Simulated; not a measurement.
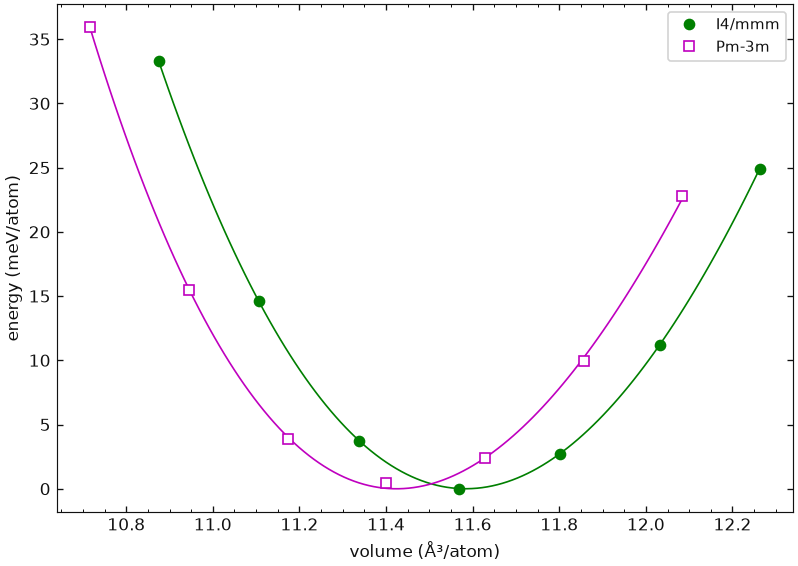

The plot gives the computed energy against volume, with one curve for each structure, for Cr₃Fe. Each energy curve has its own zero, so the curves don't rank the structures.

Computed with an electronic-structure code: plane-wave DFT, collinear spins; energies at scaled volumes of the given cell, shape and fractions fixed, counted from the fit's minimum, third-order Birch-Murnaghan fit. Level: PBE, collinear spin.

occupations Fermi–Dirac; smearing width 0.05 eV; potentials built-in PAW; wave cutoff 420 eV; density cutoff 1680 eV.

Settings that differ: I4/mmm: k mesh 11×11×11; Pm-3m: k mesh 8×8×8.

**Order the curves by fitted equilibrium volume, smallest first.**

Pm-3m 11.424, I4/mmm 11.584 Å³/atom.

Caveats: the atomic fractions, and in a volume scan the shape, are frozen while scaling, which makes layered, chain and framework solids too stiff.

The computed values:

I4/mmm:
| volume (Å³/atom) | energy (meV/atom) |
| --- | --- |
| 10.88 | 33.31 |
| 11.11 | 14.59 |
| 11.34 | 3.75 |
| 11.57 | 0.01 |
| 11.80 | 2.70 |
| 12.03 | 11.19 |
| 12.26 | 24.93 |

Pm-3m:
| volume (Å³/atom) | energy (meV/atom) |
| --- | --- |
| 10.72 | 35.92 |
| 10.94 | 15.44 |
| 11.17 | 3.84 |
| 11.40 | 0.48 |
| 11.63 | 2.37 |
| 11.86 | 9.94 |
| 12.08 | 22.78 |

Run times: of two timed runs behind this (PBE equation of state; inputs of 4 atoms), the shorter took 2.1 min of wall time and the longer 7.9 min, on 2 threads of Intel Xeon at 2.5 GHz (Skylake/Cascade Lake). The hosts were shared, so the times are rough. The program was a development build.
